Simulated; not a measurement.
## ZnAg: an electron-density study

Space group Pm-3m; the calculation finds a residual pressure of about 3 GPa at this fixed cell.

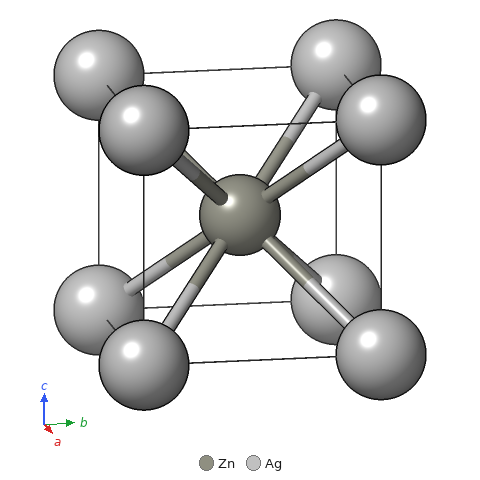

The conventional cell.

Input

```
crystal:
  lattice:
    - [3.156, 0.0, 0.0]
    - [0.0, 3.156, 0.0]
    - [0.0, 0.0, 3.156]
  atoms:
    - { symbol: Zn, position: [0.5, 0.5, 0.5] }
    - { symbol: Ag, position: [0.0, 0.0, 0.0] }
basis:
  ecutwfc: 500
  fft_grid_basis: typed
kpoints:
  mp_grid: { grid: [10, 10, 10] }
hamiltonian:
  xc: pbe
  pseudopotentials: { kind: paw }
scf:
  occupations: { method: gaussian, width: 0.05 }
output:
  forces: true
  stress: true
  eigenvalues: true
  bader: true
  write_density: true
  volumetric_format: npy
  elf: true
```

Command:

```sh
dft run input.yaml --threads 1 --pin off --max-ram 2560MiB --backend cpu --events-out ev --progress --plain --runs-dir out
```

The picture shows the conventional cell (a = 3.16 Å, b = 3.16 Å, c = 3.16 Å, α = 90.00°, β = 90.00°, γ = 90.00°).

Computed with DFT PBE, scalar-relativistic, plane waves, PAW.

Core electrons are frozen (PAW), so the maps are meaningful between the atoms, not at the nuclei.

### 1. Bonding charge

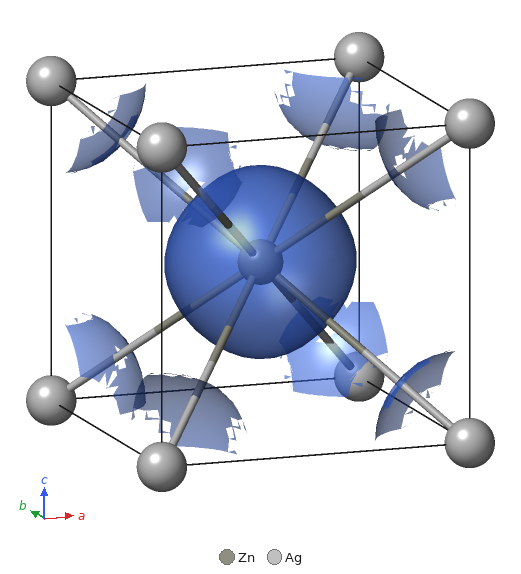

Density of the crystal less the sum of free-atom densities: blue surfaces at −0.03, none at +0.03 e/Å³, in the conventional cell seen slightly off an axis (the regions close to the nuclei are left out). Cores are masked to 0.8 Å (Zn) and 0.9 Å (Ag).

Q: Describe the bonding charge.

A: Ag–Zn (2.73 Å): Δρ is +0.03 e/Å³ at the midpoint.
Ag–Ag (3.16 Å): Δρ is +0.03 e/Å³ at the midpoint.
Over the whole cell, outside the masked cores, the largest gain, 0.03 e/Å³, lies 1.7 Å from a silver nucleus and 1.9 Å from a zinc one, and the largest loss lies at the edge of the masked core of Zn.
In all about 0.21 e an atom is rearranged against the free atoms.

### 2. Moving an atom

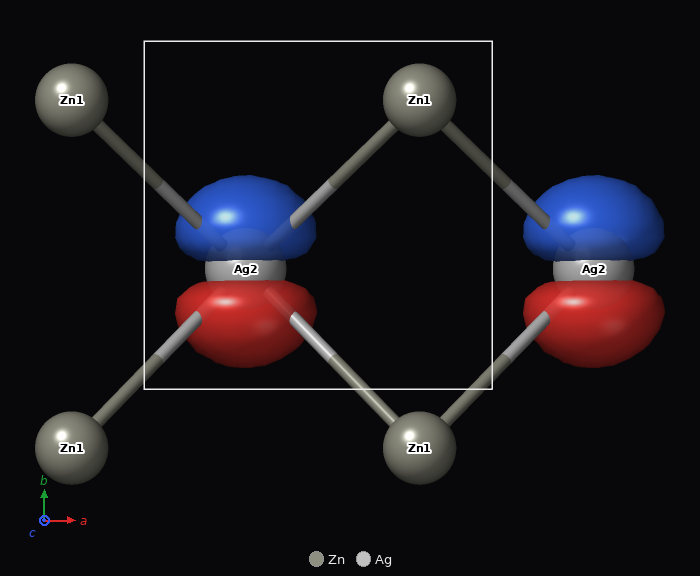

ZnAg: one atom of the 2-atom cell (and its periodic copies) was moved a little. Density after less density before, blue at +0.4 and red at −0.4 e/Å³, seen along the c axis; cell a = 3.16 Å, b = 3.16 Å, c = 3.16 Å, α = 90.00°, β = 90.00°, γ = 90.00°. The lobes lie largely inside the PAW sphere, where the density is a smoothed one.

Q: Which atom moved, and which way?

A: Ag2 moved towards the blue lobe, upwards in the picture. In the run the shift was 0.05 Å along [0 1 0] in the axes of the cell drawn.

Q: How much does the computed force on the atom change?

A: The force on it changes by 0.18 eV/Å along the move, against it: a stiffness of about 3.7 eV/Å² for this sublattice shift.

### 3. Change of volume

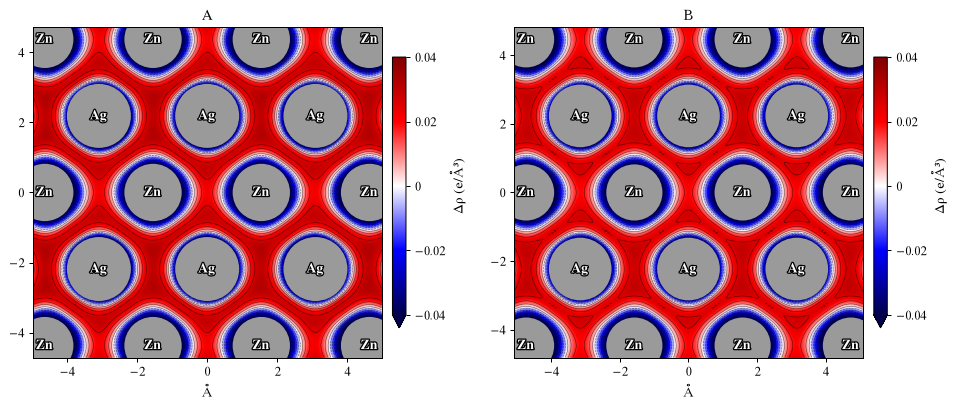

ZnAg: deformation density on the (101̄) plane of the conventional cell at two volumes, with the same fractional coordinates and one colour scale. Grey discs cover the cores. Panel A has 94 % of the volume of panel B.

Q: What changes between the database cell and the scaled one?

A: From B to A, Ag–Zn goes from 2.73 to 2.68 Å, and Δρ at its midpoint from +0.025 to +0.028 e/Å³. From B to A, Ag–Ag goes from 3.16 to 3.09 Å, and Δρ at its midpoint from +0.028 to +0.030 e/Å³. The pressure is 3 GPa in B and 10 GPa in A. The rearranged charge is 0.21 e an atom in B and 0.21 e in A.

### 4. Putting it together

The two pressures give a mean stiffness −ΔP/Δln V of about 125 GPa over this range, with the atoms held at their fractional positions.

Run times: 14 s (base cell), 22 s (moved atom) and 15 s (scaled cell), on 1 thread of Arm Neoverse V1, with other jobs on the host.
